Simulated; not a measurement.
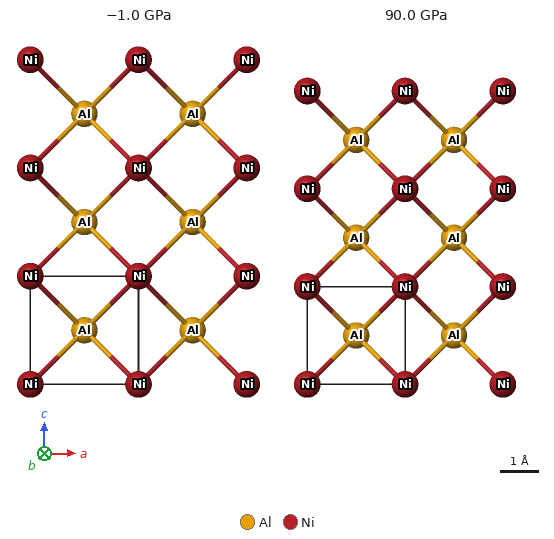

A crystal of AlNi (set up in Pm-3m), relaxed (cell and atoms) at several target pressures. The picture shows the first and the last member. Style: ball-and-stick. Shown: the cell of the calculation, repeated 2 × 1 × 3 with one cell outlined, along the b axis.

Computed with an electronic-structure code: DFT PBE, scalar-relativistic, plane waves, PAW. (plane-wave cutoff 420 eV; k-point mesh 14 × 14 × 14 at −1.0 to 25.0, 16 × 16 × 16 at 50.0 and 90.0 GPa; occupations gaussian; smearing width 0.1 eV; no spin polarisation; cell and atoms relaxed; force threshold 0.008 eV/Å)

```tsv
pressure (GPa)	volume (Å³/atom)	a (Å)
−1.0	12.186	2.899
0.0	12.108	2.893
1.0	12.034	2.887
4.0	11.820	2.870
12.0	11.343	2.831
25.0	10.731	2.779
50.0	?	?
90.0	8.990	2.620
```

**Fill in the missing row.**

Murnaghan's form V = V₀(1 + B′P/B₀)^(−1/B′), with V₀ = 12.108 Å³ from the row at zero pressure, fits the other rows with B₀ = 162 GPa and B′ = 3.82 (largest miss 0.006 Å³). At 50.0 GPa it gives 12.108 × (1 + 3.82 × 50.0/162)^(−1/3.82) = 9.875 Å³ per atom. The calculation gives 9.887 Å³/atom (a = 2.704 Å). The estimate is 0.012 Å³/atom too low. From the first member to the last: Al–Ni 2.511 → 2.269 Å.

The whole series:

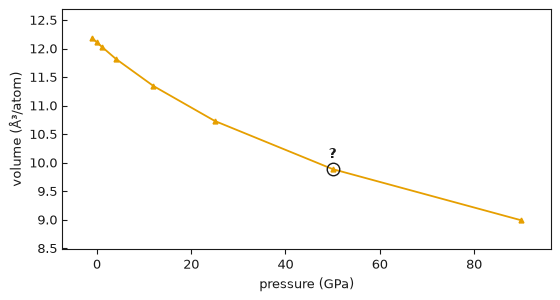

Run times: 8 of the runs behind this (inputs of 2 atoms) took 4.3 to 11 s of wall time each (median 7.9 s), on one thread of AMD EPYC 9B14 (Zen 4) or Arm Neoverse V2. For example: PBE cell relaxation, 7.5 s. Launch command: `dft run input.yaml --threads 1 --pin off --max-ram 2560MiB --backend cpu --events-out ev --progress --plain --runs-dir out`. The hosts were shared, and the program was a development build.
